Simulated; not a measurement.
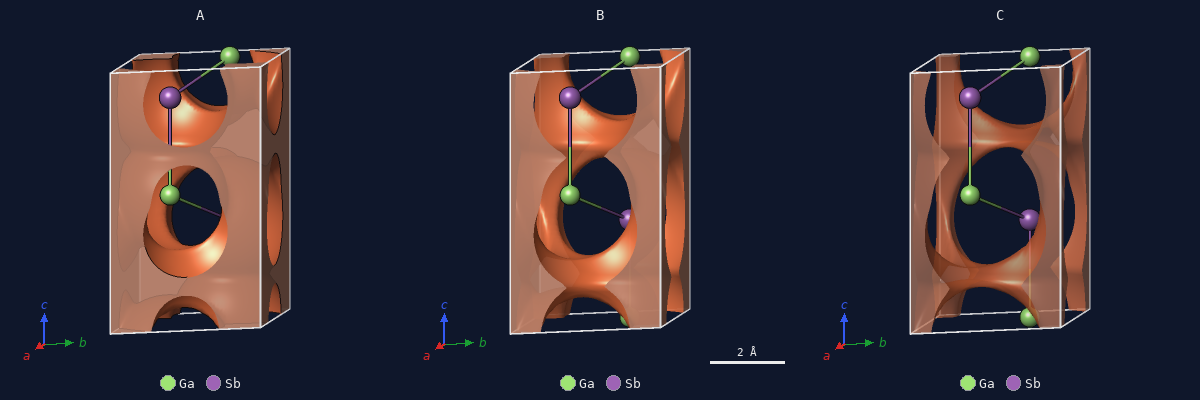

Three surfaces of the space that a probe's centre can reach in GaSb in space group P6_3mc, computed for probe radii of 0.35, 0.55, 0.75 Å, in shuffled order. Pale faces close the region where the drawn box cuts it.

The atoms' radii are covalent radii (Cordero): Ga 1.22 Å, Sb 1.39 Å.

Source of the atomic positions: coordinates from a relaxation with DFT PBEsol, scalar-relativistic, plane waves, PAW.

Space group P6_3mc (No. 186). a = 4.305 Å, b = 4.305 Å, c = 7.101 Å, α = 90.00°, β = 90.00°, γ = 120.00°
```csv
atom,site,symmetry,x,y,z
Ga,2b,3m.,0.6667,0.3333,0.5005
Sb,2b,3m.,0.6667,0.3333,0.8744
```

### Which panel belongs to which radius, and what does each show?

A: 0.35 Å, a three-dimensional network, 40 % of the volume. B: 0.55 Å, a three-dimensional network, 26 % of the volume. C: 0.75 Å, a three-dimensional network, 14 % of the volume. The larger the probe, the smaller the space left to it.

A run of the PBEsol cell relaxation behind this (4 atoms in its input) took 38 s (wall time) on 4 threads of Arm Neoverse V1, with a peak memory of 0.58 GiB. The host was shared, so the time is rough. The program was a development build.
